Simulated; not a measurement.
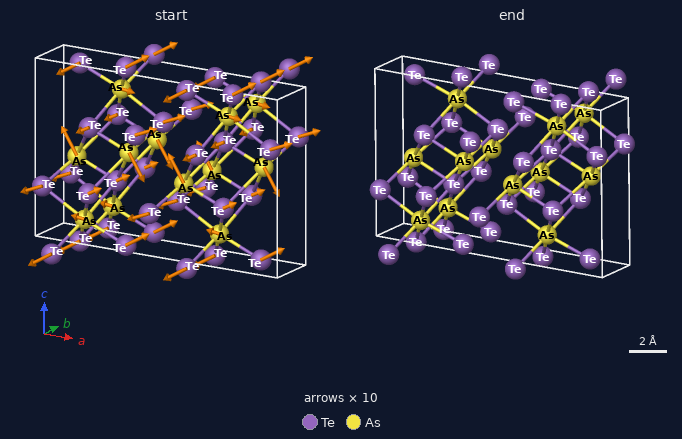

The structure of solid Te3As2 (set up in C2/m) before (left) and after (right) a relaxation, at one scale. The orange arrows give the displacements (the part carried along by the change of the cell is left out), magnified 10 times.

A ball-and-stick model of the conventional cell (2 times the calculation's cell), seen slightly off an axis. Lengths and directions refer to the drawn axes.

The run lets cell and atoms move.

The calculation used Kohn-Sham DFT of a periodic cell, PBE, built-in PAW.

The input:
```yaml
crystal:
  lattice:
    - [7.17865, -2.00995, 0.0]
    - [7.17865, 2.00995, 0.0]
    - [-0.8811692412, 0.0, 9.859702925]
  atoms:
    - { symbol: Te, position: [0.6256, 0.6256, 0.9645] }
    - { symbol: Te, position: [0.3744, 0.3744, 0.0355] }
    - { symbol: Te, position: [0.2223, 0.2223, 0.661] }
    - { symbol: Te, position: [0.7777, 0.7777, 0.339] }
    - { symbol: Te, position: [0.9711, 0.9711, 0.7132] }
    - { symbol: Te, position: [0.0289, 0.0289, 0.2868] }
    - { symbol: As, position: [0.3867, 0.3867, 0.5594] }
    - { symbol: As, position: [0.6133, 0.6133, 0.4406] }
    - { symbol: As, position: [0.7974, 0.7974, 0.8592] }
    - { symbol: As, position: [0.2026, 0.2026, 0.1408] }
hamiltonian:
  xc: pbe
  pseudopotentials: { kind: paw }
kpoints:
  mp_grid: { grid: [5, 5, 3] }
scf:
  occupations: { method: fermi_dirac, width: 0.05 }
output:
  forces: true
  stress: true
  eigenvalues: true
relax:
  f_tol: 0.01
  max_steps: 40
  cell: { stress_tol: 0.05, p_target: 10.0 }
```

Command:
```bash
dft run input.yaml --threads 4 --pin off --max-ram 11264MiB --backend cpu --events-out ev --progress --plain --runs-dir out
```

Question: Summarise the run.

Answer: Over 7 accepted moves (9 points after the start) the energy rises by 126 meV per atom. With the target pressure of 10 GPa, the enthalpy E + pV changes by −137 meV per atom. Largest force component: 0.23 eV/Å at the start, 0.0029 eV/Å at the end. The pressure goes from 2.01 to 10.00 GPa. The line search rejected the trial step at point 7 of the run, counted from 0. The SCF was repeated once at an unchanged geometry on a basis and grid sized afresh for the cell, which shifted the energy by 0.6 meV per atom at most. The largest moves relative to the cell, 0.19 Å, are those of As atoms. By element the largest moves are As 0.19 Å, Te 0.16 Å. Cell: a 14.357 → 13.418 Å (−6.5 %), b 4.020 → 3.909 Å (−2.8 %), c 9.899 → 9.295 Å (−6.1 %), β 95.1° → 96.2°. Volume −14.8 %. Near-neighbour distances that change, for instance: As–As 3.556 → 3.050 Å, Te–Te 3.735 → 3.285 Å, Te–Te 3.764 → 3.314 Å, Te–Te 3.689 → 3.272 Å. Bond angles that change, for instance: Te–As–Te 88.0° → 83.7°, Te–As–Te 87.1° → 90.4°, As–Te–As 94.5° → 91.3°. The space group stays C2/m (No. 12). The run took 110 s on 4 threads of Arm Neoverse V1, on a shared host, peak memory 1.2 GiB.
